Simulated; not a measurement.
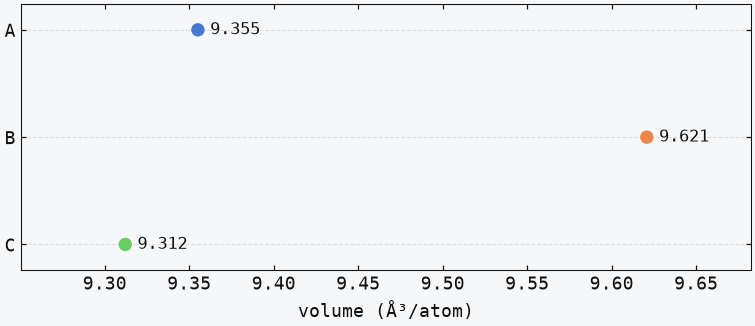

The picture above shows the volume by functional for MgO, space group Fm-3m (No. 225). The labels are replaced by letters. In alphabetical order the cases are: PBE; PBE+D3(BJ); PBEsol.

The cell holds 2 atoms.

How it was computed, with an electronic-structure code: volume and cell lengths of one structure relaxed by several density functionals; plane waves with PAW datasets, Γ-centred k mesh. All runs: no spin polarisation.

- occupations: Gaussian
- smearing width: 0.02 eV

The space group named is that of the starting cell.

Q: Which letter stands for which functional?

A: A: PBEsol (9.36 Å³/atom); B: PBE (9.62 Å³/atom); C: PBE+D3(BJ) (9.31 Å³/atom).

Cost: 3 of the runs behind this needed 2 to 4.1 s of wall time each, on 1 to 4 threads of Intel Xeon 6975P-C (Granite Rapids) or Intel Xeon Platinum 8488C (Sapphire Rapids). Shared hosts; development build.
